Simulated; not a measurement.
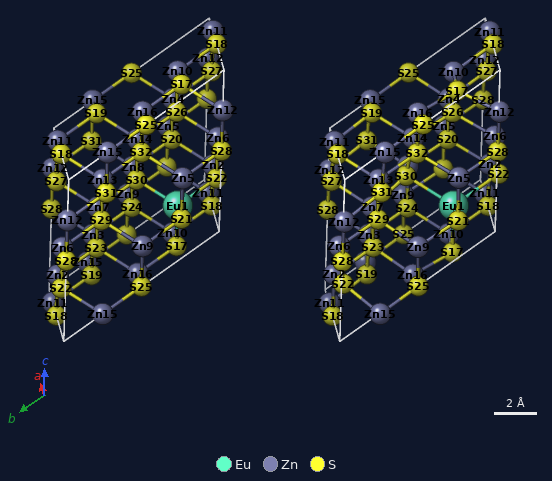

Two geometries of a defect cell of composition EuZn$_{15}$S$_{16}$, drawn at one scale. One is the start of a relaxation, the other its converged end. Style: ball-and-stick. Shown: the cell of the calculation (origin shifted), from a free direction.

Computed with an electronic-structure code, DFT PBE+U, scalar-relativistic, plane waves, PAW. Settings: plane-wave cutoff 420 eV; k-point mesh 2 × 2 × 2; occupations gaussian; smearing width 0.02 eV; mesh shifted by (0.5, 0.5, 0.5); U Eu 6.0 eV; collinear spin; atoms relaxed in a fixed cell; force threshold 0.03 eV/Å; at most 40 steps.

Question: Which geometry has the lower energy?

Answer: The right one is the relaxed one. After 3 geometry steps the energy has fallen by 2.925 eV per cell of the calculation. The largest force component goes from 2.7 to 0.013 eV/Å. The largest moves, 0.37 Å, are those of S17, S21, S22 and S30. S30 goes along [1 1 1]. Largest moves by element: S 0.37 Å, Zn 0.08 Å. Eu stays in place. The cell doesn't change. Near-neighbour distances that change, for instance: Eu1–S17 2.357 → 2.722 Å, Zn10–S17 2.357 → 2.316 Å, Zn13–S18 2.357 → 2.330 Å, Zn10–S26 2.357 → 2.336 Å. Among the angles between lasting bonds that change: S19–Zn14–S30 109.5° → 101.4°, Eu1–S17–Zn10 109.5° → 102.1°, Zn10–S17–Zn12 109.5° → 115.7°.

Time and hardware: the PBE+U relaxation behind this (32 atoms in its input) took 68 s (wall time) on 8 threads of Arm Neoverse V1, with a peak memory of 2.5 GiB. The command was `dft run input.yaml --threads 8 --pin off --max-ram 16384MiB --backend cpu --events-out ev --progress --plain --runs-dir out`. The host was shared, and the program was a development build.
